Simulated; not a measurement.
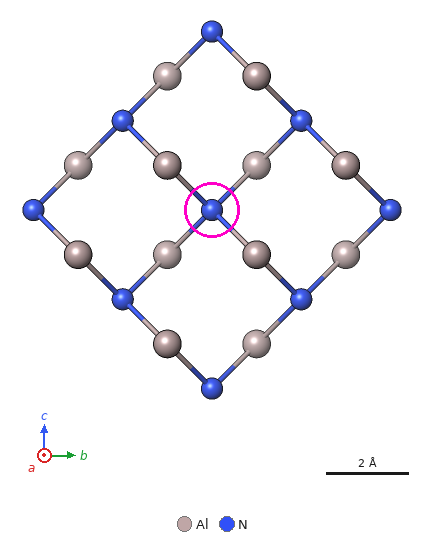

Perfect AlN. A ball-and-stick model of the atoms within 4.6 Å of one point, in a slice 4.2 Å thick across the line of sight, seen along the a axis.

Level of theory: DFT PBE, scalar-relativistic, plane waves, PAW. (plane-wave cutoff 420 eV; k-point mesh 2 × 2 × 2; occupations gaussian; smearing width 0.01 eV; mesh shifted by (0.5, 0.5, 0.5); no spin polarisation) The cell is small and the k-mesh coarse, so the numbers are rough. A uniform background neutralises the charged cell. The axes drawn are those of the host's conventional cell.

A nitrogen atom is replaced by oxygen at the ringed place, in charge state +1. The supercell has 32 sites, and the atoms are relaxed at the host's cell.

Predict the relaxed surroundings of the defect.

Answer. In the host the N atom has 4 Al at 1.91 Å; the O atom ends with 4 Al at 1.97 Å. Of the host's atoms, an aluminium atom moves furthest from its site, by 0.07 Å.

The relaxed defect, seen from the same direction:

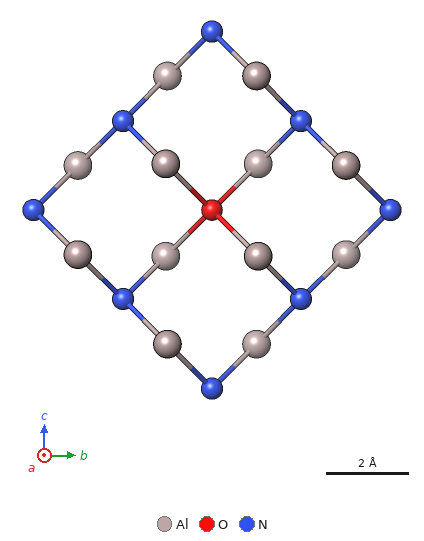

Wall times with 32 atoms in the input, where recorded: PBE single point, 1.1 s on 4 threads of AMD EPYC 9R45 (Zen 5); PBE relaxation, 11 s on 4 threads (processor not recorded). This isn't a like-for-like benchmark. Some machines were shared, so the times are rough. The program was a development build.
